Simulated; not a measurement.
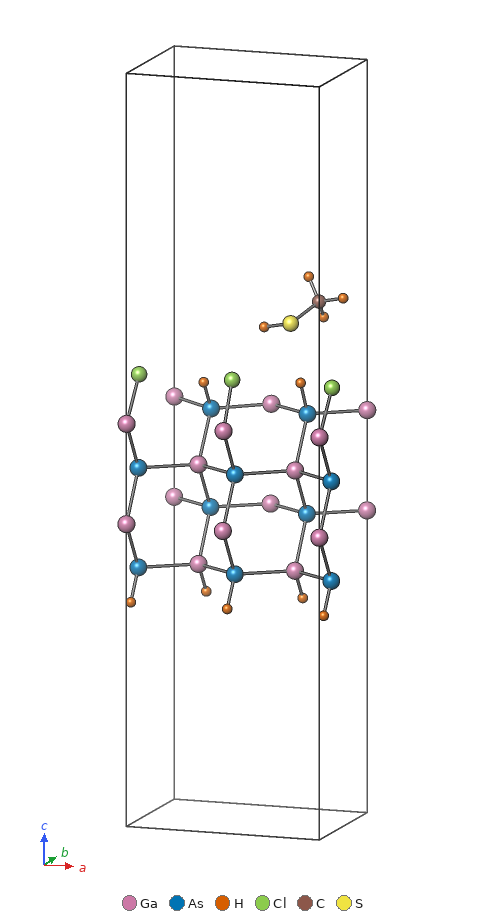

Shown here is a ball-and-stick view of the crystal, taken from the side at a slight tilt. The edges of the simulation cell are marked. Finite groups of bonded atoms are drawn whole.

Ga$_{8}$As$_{8}$H$_{10}$CSCl$_{2}$, a = 8.03 Å, b = 5.68 Å, c = 30.19 Å, α = 90.00°, β = 90.00°, γ = 90.00°.

Electronic-structure method: unnamed code, DFT PBE+D3(BJ), scalar-relativistic, plane waves, PAW. Parameters: a basis cut at 420 eV, k-grid 2×3×1, Gaussian smearing of 0.05 eV, no spin polarisation.

Predict the gap.

Answer. A semiconductor at this level, with a gap of 1.60 eV on the k-mesh (the true edges may lie between mesh points, so the gap can be somewhat smaller).

It goes back to a structure based on an entry of the Crystallography Open Database, from which, or from its relaxed cell, a slab was cut and an adsorbate added. The atoms were relaxed in a fixed cell with DFT PBE+D3(BJ), scalar-relativistic, plane waves, PAW, but for eight held in place.

The PBE+D3(BJ) relaxation behind this (30 atoms in its input) took 29 min of wall time on 4 threads of Intel Xeon at 2.5 GHz (Skylake/Cascade Lake), with a peak memory of 3.4 GiB. The host was shared, so the time is rough. The program was a development build.
